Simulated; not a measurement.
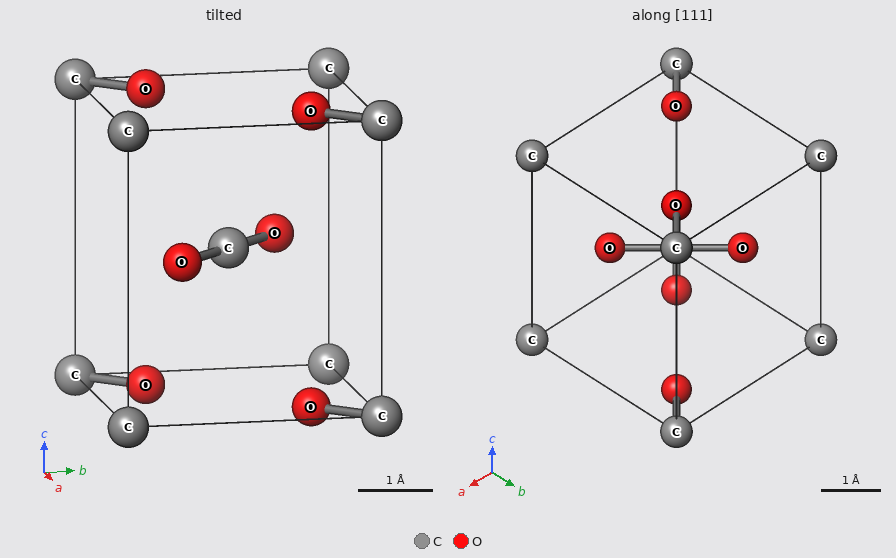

The crystal in a ball-and-stick representation, seen slightly off an axis and along [111]. One conventional unit cell is outlined, and atoms on its boundary appear in each equivalent place. Cell: a = 3.516 Å, b = 3.516 Å, c = 4.104 Å, α = 90.00°, β = 90.00°, γ = 90.00°.

Chemical formula CO$_{2}$. It is primitive tetragonal, space group P4_2/mnm (No. 136). In the cell are 2 C, 4 O, which makes 2 formula units. The coordination shell of C holds two O in a linear arrangement at about 1.1 Å. The O atoms are each bonded to one C at about 1.1 Å. The bonds build separate CO2 groups.

It goes back to a measured structure from the Crystallography Open Database. Earlier steps of the study may have refined or changed the cell and positions. A calculation with the program used it as input.

At this level of theory the cell isn't at rest (compressed, at 36 GPa and force components up to 1.2 eV/Å), so its distances can differ from those at equilibrium, the more so the softer the solid.

The run behind this (6 atoms in its input) took 17 s on 2 threads (processor not recorded). The program was a development build.
